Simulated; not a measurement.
# Ti2AlC: what the electrons do

Space group P6_3/mmc. The cell comes from a database of computed structures, not from a measurement.

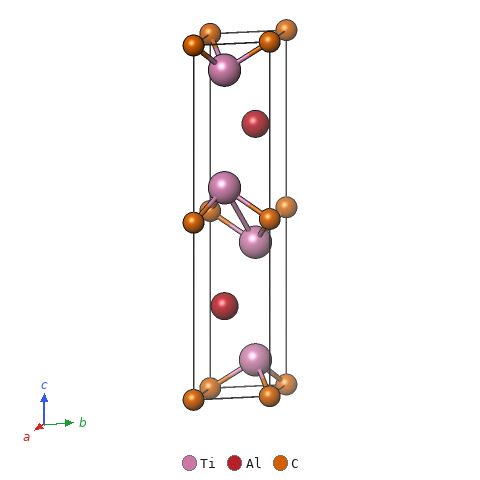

The conventional cell.

Input file:

```
crystal:
  lattice:
    - [3.0574483753, 0.0, 0.0]
    - [-1.5287241876, 2.6478279638, 0.0]
    - [0.0, 0.0, 13.68598019]
  atoms:
    - { symbol: Ti, position: [0.33333333, 0.66666667, 0.08401311] }
    - { symbol: Ti, position: [0.66666667, 0.33333333, 0.58401311] }
    - { symbol: Ti, position: [0.66666667, 0.33333333, 0.91598689] }
    - { symbol: Ti, position: [0.33333333, 0.66666667, 0.41598689] }
    - { symbol: Al, position: [0.33333333, 0.66666667, 0.75] }
    - { symbol: Al, position: [0.66666667, 0.33333333, 0.25] }
    - { symbol: C, position: [0.0, 0.0, 0.0] }
    - { symbol: C, position: [0.0, 0.0, 0.5] }
basis:
  ecutwfc: 500
  fft_grid_basis: typed
kpoints:
  mp_grid: { grid: [12, 12, 4] }
hamiltonian:
  xc: pbe
scf:
  occupations: { method: gaussian, width: 0.05 }
output:
  forces: true
  stress: true
  eigenvalues: true
  bader: true
  write_density: true
  volumetric_format: npy
  elf: true
```

Launched as:

```sh
dft run input.yaml --threads 2 --pin off --max-ram 4096MiB --backend cpu --events-out ev --progress --plain --runs-dir out
```

The picture shows the conventional cell (a = 3.06 Å, b = 3.06 Å, c = 13.69 Å, α = 90.00°, β = 90.00°, γ = 120.00°).

Computed with DFT PBE, scalar-relativistic, plane waves, PAW.

Core electrons are frozen (PAW), so the maps are meaningful between the atoms, not at the nuclei.

## 1. Bonding charge

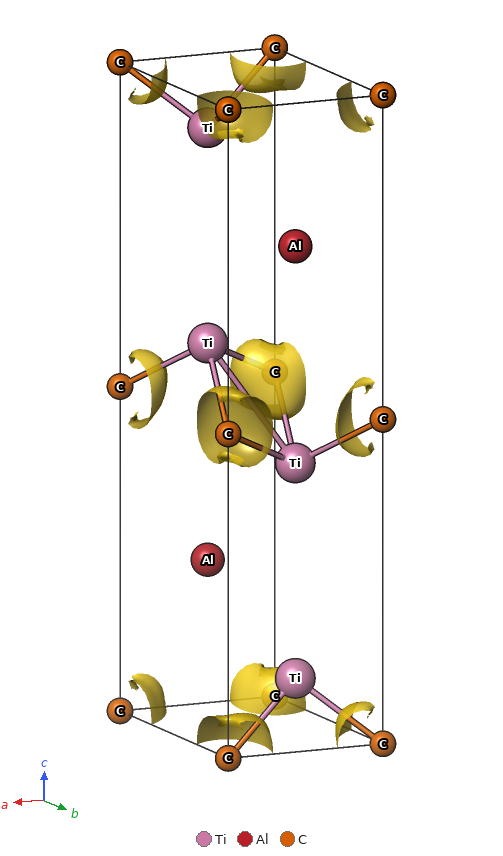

Bonding charge density, ρ(crystal) − Σ ρ(neutral atoms): yellow surfaces at +0.08, none at −0.08 e/Å³, in the conventional cell seen at an oblique angle (the regions close to the nuclei are left out). Cores are masked to 1.0 Å (Ti), 0.8 Å (Al) and 0.6 Å (C).

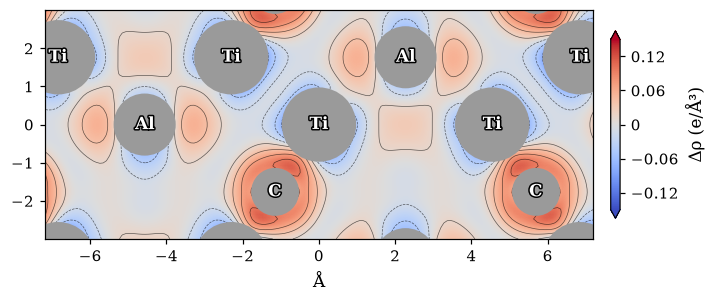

The same field as a map on the (110) plane of the conventional cell, with grey discs over the atomic cores.

Q: Read the map: where is density gained and where lost?

A: C–Ti (2.11 Å): Δρ is +0.08 e/Å³ at the midpoint (close to a masked core, so read it with care).
Al–Ti (2.88 Å): Δρ is +0.02 e/Å³ at the midpoint.
Ti–Ti (2.90 Å): Δρ is −0.007 e/Å³ at the midpoint.
Over the whole cell, outside the masked cores, the largest gain lies at the edge of the masked core of C, and the largest loss lies at the edge of the masked core of Ti.
The rearranged charge, half the integral of |Δρ|, is about 0.19 e an atom.
Bader charges: Ti +1.34, Al −0.73 and C −1.96 e.

## 2. One group of states

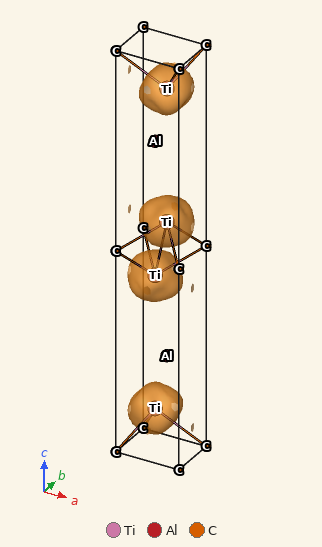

Density of the Kohn–Sham states from −0.25 to +0.25 eV about the Fermi level (the states at the Fermi level), scaled to one electron a cell: orange surface at 0.015 1/Å³, in the conventional cell seen slightly off an axis.

Q: Which atoms and orbitals make up these states?

A: Projected on a minimal set of atomic orbitals (Löwdin), they are Ti 3d (85 %) and Al 3p (10 %). In space (atomic cells sized by Bader volumes) the density divides as Ti about 65 %, Al about 25 % and C about 10 %.

## 3. Another level of theory

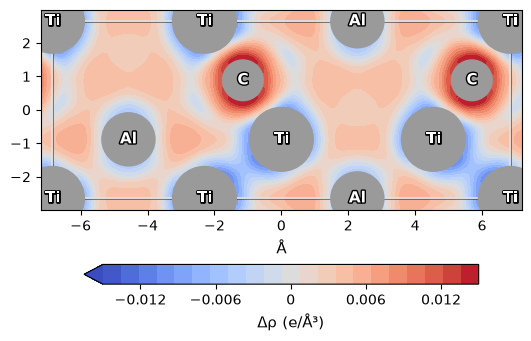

Ti2AlC: difference of two self-consistent densities at the same geometry, ρ(r2SCAN) − ρ(PBE), on the (110) plane of the conventional cell. Grey discs cover the cores, where the PAW densities can't be compared. Cores are masked to 1.0 Å (Ti), 0.8 Å (Al) and 0.6 Å (C).

Both runs: unnamed code, scalar-relativistic, plane waves and PAW, same cutoff, k-points and PAW files (made with PBE).

Q: What differs between the two levels of theory?

A: Against PBE, and outside the masked cores, the largest gain lies at the edge of the masked core of C, and the largest loss lies at the edge of the masked core of Ti. Bader charges are Ti +1.34, Al −0.73 and C −1.96 e with PBE and Ti +1.45, Al −0.83 and C −2.06 e with r2SCAN. At this volume the pressure is 1 GPa with PBE and 0 GPa with r2SCAN.

## 4. Change of volume

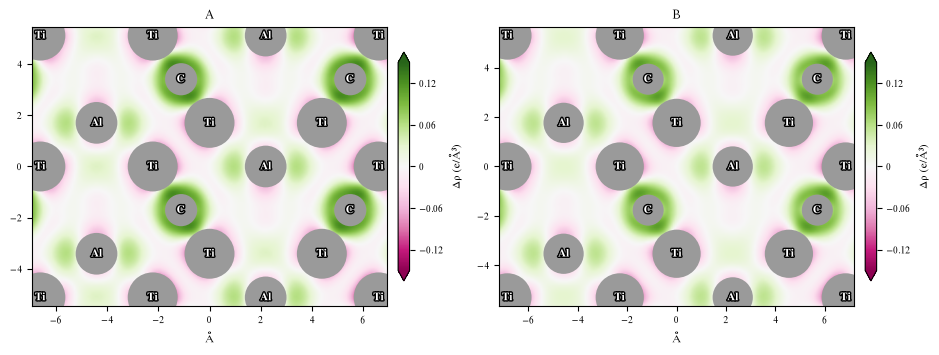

Ti2AlC: deformation density on the (110) plane of the conventional cell at two volumes, with the same fractional coordinates and one colour scale. Grey discs cover the cores. Panel A has 90 % of the volume of panel B.

Q: How do bonds, bonding charge and pressure respond to this change of volume?

A: From B to A, Al–Ti goes from 2.88 to 2.78 Å, and Δρ at its midpoint stays at +0.02 e/Å³.
The pressure is 1 GPa in B and 23 GPa in A.
Bader charges in B: Ti +1.34, Al −0.73 and C −1.96 e; in A: Ti +1.31, Al −0.70 and C −1.92 e.
The rearranged charge is 0.19 e an atom in B and 0.19 e in A.
The scaled cell isn't relaxed: forces reach 1.0 eV/Å.

## 5. Putting it together

Charge passes from Ti (Pauling electronegativity 1.54, the largest loss an atom) to C (2.55, the largest gain), the direction that the scale predicts. The two pressures give a mean stiffness −ΔP/Δln V of about 204 GPa over this range, with the atoms held at their fractional positions.

Run times: 28 s (base cell), 4.5 s (state densities), 33 s (r2SCAN) and 24 s (scaled cell), on 2 threads of Intel(R) Xeon(R) 6975P-C (Granite Rapids), with other jobs on the host.
